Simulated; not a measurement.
## Electronic structure of KF in real space

```
K F
1.0
     3.25895    3.25895    0.00000
    -3.25895    3.25895    0.00000
     0.00000    0.00000    3.25895
K F
2 2
Direct
  0.00027 0.00000 0.00698
  0.50027 0.50000 0.00698
  0.00331 0.50006 0.49420
  0.50331 0.00006 0.49420
```

Space group Cm (the run itself found P1); a structure from a database of computed crystals, not necessarily the ambient phase; changed on purpose from its base cell (atoms moved at random by about 0.02 A); the program warned that a starting moment wasn't kept.

The calculation used an electronic-structure code, Kohn-Sham DFT of a periodic cell, BLYP, JTH PAW.

Core electrons are frozen (PAW), and the valence fields are smoothed inside the atomic spheres.

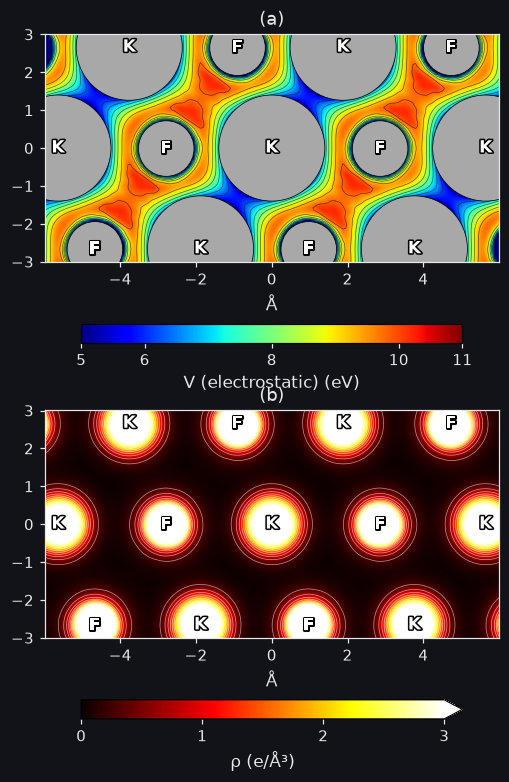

Figure 1. (a) electrostatic potential (local pseudopotential plus Hartree) felt by an electron; (b) valence electron density on the (111) plane of the conventional cell. Grey discs cover the atomic cores in the potential map.

Question: Interpret the plot.

Answer:
- The section cuts through K and F sites.
- K–F (2.79 Å): ρ at the midpoint is about 0.09 e/Å³.
- K–F (2.86 Å): ρ at the midpoint is about 0.08 e/Å³.
- Between the atoms the lowest density in this plane is 0.03 e/Å³.
- Outside the cores the potential energy rises away from the atoms and is highest about 1.1 Å from the nearest atoms; its zero is arbitrary.

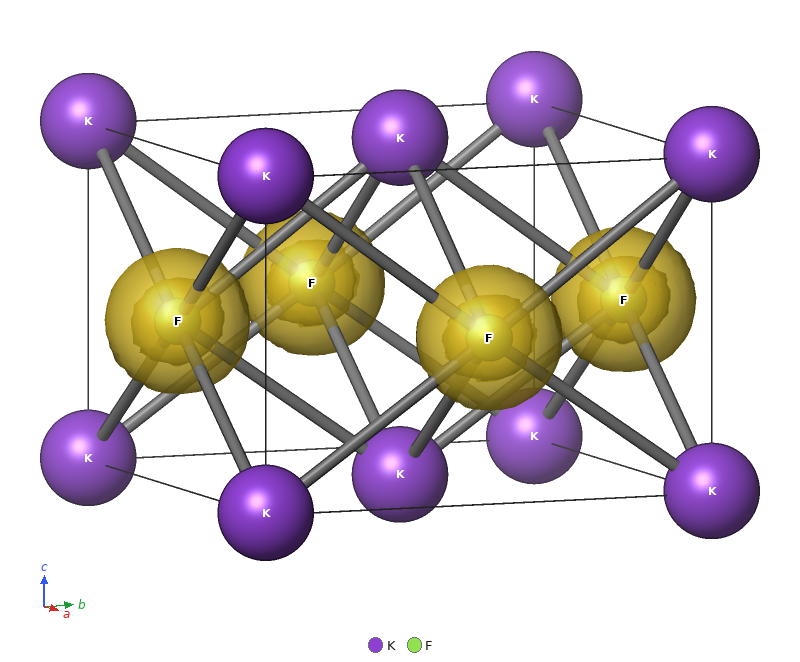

Figure 2. Isosurface of the electron localisation function at 0.8 (yellow), seen slightly off an axis. Only the valence region is drawn (cores and ρ < 0.01 e/Å³ removed). Sticks mark near contacts.

Question: Where are the electrons localised?

Answer: The ELF exceeds this value in two regions wrapped around F (the valence shell of each), counted in one cell of 4 atoms. Any copies at cell faces, edges or corners count once. Along the contacts the grid gives the following. K–F (2.79 Å): the ELF is about 0.05 at the midpoint; a largely ionic contact. K–F (2.84 Å): the ELF is about 0 at the midpoint: a closed-shell, largely ionic contact.

Question: Does the calculation make it a metal, or give it a gap?

Answer: It is gapped, with a Kohn–Sham gap of 6.3 eV on the k-point mesh, an upper bound to the gap of this method.

The run behind this (2 atoms in its input) took 3.2 min of wall time on one thread of AMD EPYC 9R45 (Zen 5), with a peak memory of 2.3 GiB. Command: `dft run input.yaml --threads 1 --pin off --max-ram 2560MiB --backend cpu --events-out ev --progress --plain --runs-dir out`. The host was shared with other jobs. The program was a development build.
